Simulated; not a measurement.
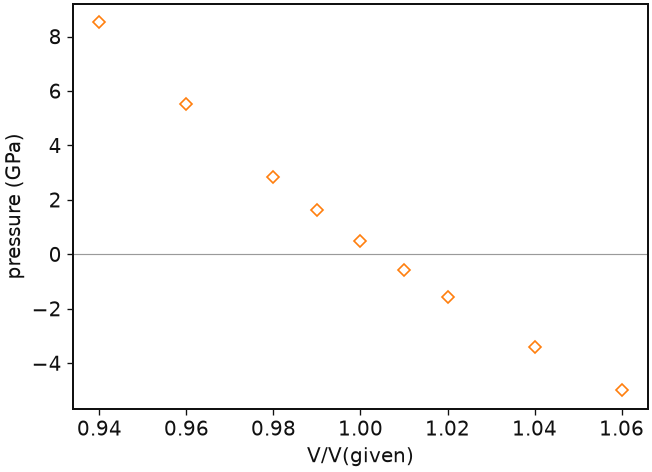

The plot gives the computed pressure against V/V(given).

How it was computed, with an electronic-structure code: periodic Kohn-Sham DFT of a crystal at fixed atoms, scaled to the stated factor times the given cell; pressure positive in compression, energy less spherical unpolarised free atoms. Level: PBEsol.

### For which of these solids was it computed?
A. LaI, P6_3/mmc (No. 194), 32.5 Å³/atom
B. TiTe₂, P-3m1 (No. 164), 26.8 Å³/atom
C. In₂Pt, Fm-3m (No. 225), 21.5 Å³/atom

C, In₂Pt: pressure from −5.0 GPa to 8.5 GPa. The others give: LaI, pressure from −3.275 GPa to 1.237 GPa; TiTe₂, pressure from −5.324 GPa to 1.951 GPa.

For In₂Pt, limits of the calculation: PAW files made with PBE; no spin-orbit coupling on heavy atoms.

For LaI, limits of the calculation: PAW files made with PBE; field gradient without spin-orbit coupling on heavy atoms; no gap: field gradients move with the k mesh; no spin-orbit coupling on heavy atoms; the atomic fractions, and in a volume scan the shape, are frozen while scaling, which makes layered, chain and framework solids too stiff.

For TiTe₂, limits of the calculation: PAW files made with PBE; field gradient without spin-orbit coupling on heavy atoms; no gap: field gradients move with the k mesh; no spin-orbit coupling on heavy atoms; the atomic fractions, and in a volume scan the shape, are frozen while scaling, which makes layered, chain and framework solids too stiff.

Time and hardware: 23 timed runs behind this (inputs of 3 to 4 atoms) needed 4.1 to 92 s of wall time each (median 5.6 s), on one thread of AMD EPYC 7R43 (Zen 3) or Intel Xeon 6975P-C (Granite Rapids). Launch command: `dft run input.yaml --threads 1 --pin off --max-ram 4096MiB --backend cpu --events-out ev --progress --plain --runs-dir out`. The hosts were shared, and the program was a development build.
